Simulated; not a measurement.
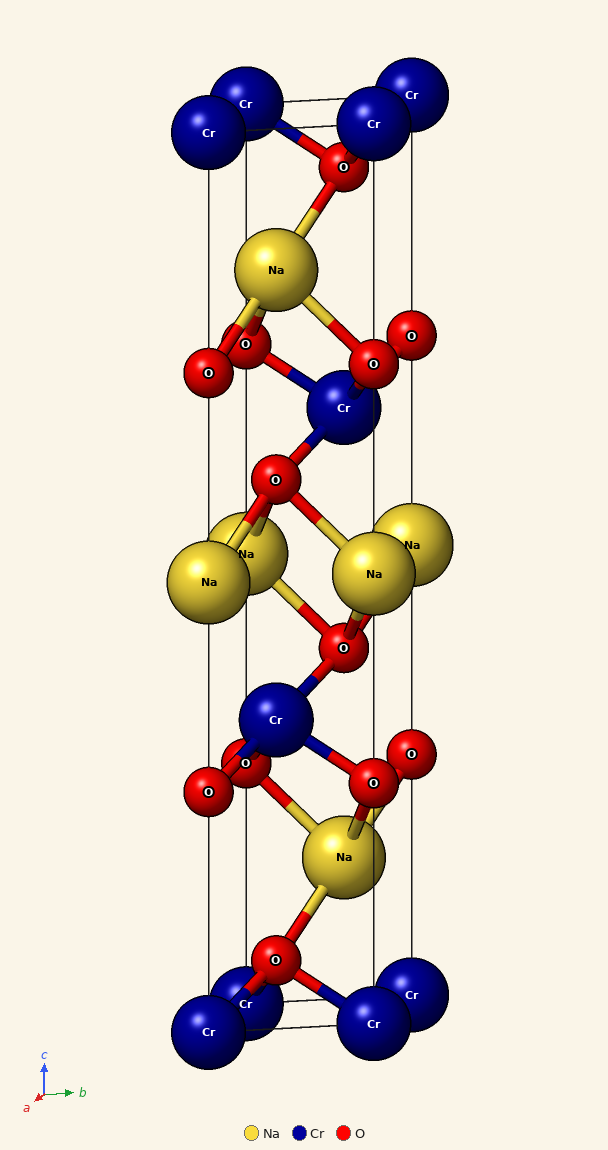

An orthographic ball-and-stick view of the structure, slightly off an axis. The edges of the conventional unit cell are marked.

Edges and angles: a = 2.68 Å, b = 2.68 Å, c = 14.13 Å, α = 90.00°, β = 90.00°, γ = 120.00°.

Question: Which compound is drawn?

Answer: NaCrO2. The cell holds 3 Na, 3 Cr, 6 O, counting shared atoms by their share.

Question: What kind of lattice is this?

Answer: Rhombohedral (trigonal R) lattice; the crystal system is trigonal.

Question: Which textbook structure type do you recognise?

Answer: Α-NaFeO₂ type.

Question: What kind of network do the bonds form?

Answer: With all bonds counted the structure is a three-dimensional framework. Leaving out the bonds to Na, what remains is CrO2 layers parallel to (001).

Origin of the cell: a structure listed in the Materials Project. The cell was then strained or its atoms displaced on purpose. It was the input of a calculation with the program.

At this level of theory the run's own cell isn't at rest (compressed, at 119 GPa and force components up to 4.3 eV/Å), so its distances can differ from those at equilibrium, the more so the softer the solid.

Time and hardware: the run behind this (4 atoms in its input) needed 12 s of wall time on 2 threads of Arm Neoverse V1, with a peak memory of 0.39 GiB. Command: `dft run input.yaml --threads 2 --pin off --max-ram 6144MiB --backend cpu --events-out ev --progress --plain --runs-dir out`. The host was shared, and the program was a development build.
